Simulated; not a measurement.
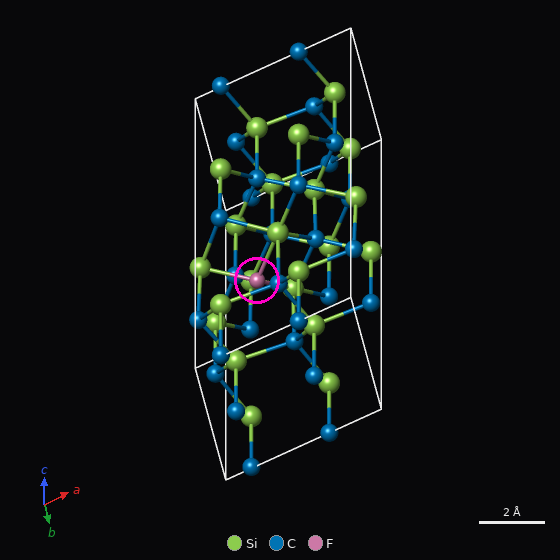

An orthographic ball-and-stick view of the structure, from a general direction. Atoms at the boundary of the supercell (the box) are drawn once for each face, edge or corner they touch. The host is SiC, in a cell of 32 sites, and the cell is neutral. A ring marks the defect's site.

**What defect is present?**

An interstitial fluorine atom. It is bonded to three Si in a trigonal pyramidal arrangement at about 1.9 Å.

The atoms were relaxed in the host's cell with the program, DFT PBE, scalar-relativistic, plane waves, PAW.

Cost: the PBE relaxation behind this (33 atoms in its input) needed 2.9 min on 4 threads of Intel Xeon at 2.6 GHz (Ice Lake), with a peak memory of 1.5 GiB. The machine was shared with other jobs. The program was a development build.
